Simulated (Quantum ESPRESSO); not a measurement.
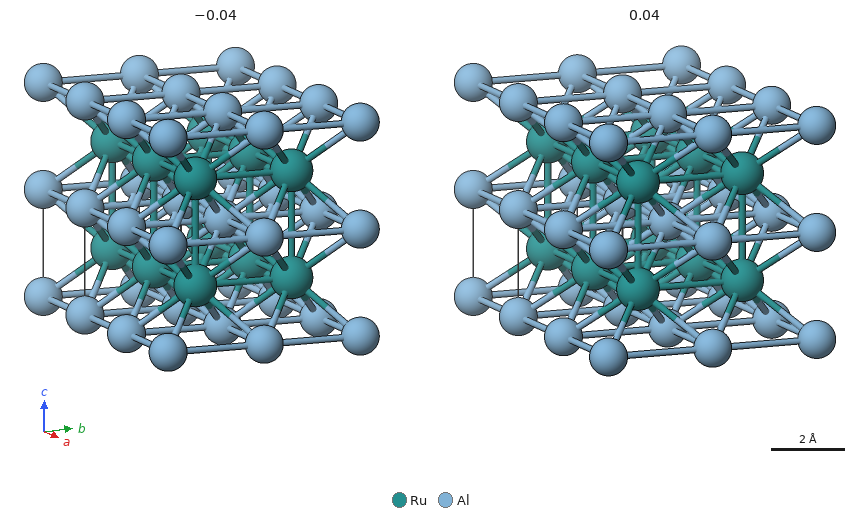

Solid AlRu (set up in P4/mmm), held at several strains, with the atoms relaxed (per unit of the tabulated number the cell is strained by 1.0 along b, 1.0 along a). The picture shows the first and the last member. Style: ball-and-stick. Shown: the cell of the calculation, repeated 3 × 2 × 2 with one cell outlined, slightly off an axis.

Computed with Quantum ESPRESSO 7.5: PBEsol, GBRV 1.5 PBEsol. Settings: plane-wave cutoff 612.3 eV; k-point mesh 9 × 9 × 9; occupations fermi-dirac; smearing width 0.05 eV; no spin polarisation.

| strain | energy (meV/atom) |
| --- | --- |
| −0.04 | 47.51 |
| −0.02 | 5.16 |
| −0.01 | −1.67 |
| 0 | 0.00 |
| 0.01 | ? |
| 0.02 | 26.17 |
| 0.04 | 78.80 |

> Estimate the missing row from the others, and compare with the calculation.

A parabola through three neighbouring rows (−0.01, 0, 0.02) gives, with Lagrange weights, (−0.3333)(−1.67) + (1.0000)(0.00) + (0.3333)(26.17) = 9.28 meV/atom. The calculation gives 9.49 meV/atom. The estimate is 0.21 meV/atom too low. The lowest tabulated energy lies at −0.01, so the unstrained cell isn't a minimum along this strain at this level. From the first member to the last: Ru–Ru 2.872 → 3.111 Å, Al–Al 2.872 → 3.111 Å, Al–Ru 2.522 → 2.660 Å.

The whole series:

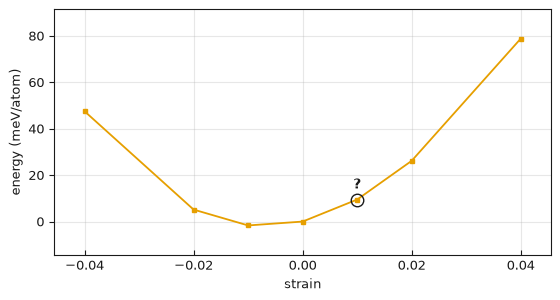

Whether another phase lies lower wasn't checked.

Cost: 7 timed runs behind this (PBEsol relaxation; inputs of 2 atoms) took 4.8 to 8.1 s of wall time each (median 7.6 s), on 2 MPI ranks of Arm Neoverse V2. Launch command: `OMP_NUM_THREADS=1 mpirun -n 2 pw.x -nk 2 -in pw.in > pw.out`. The hosts were shared with other jobs.
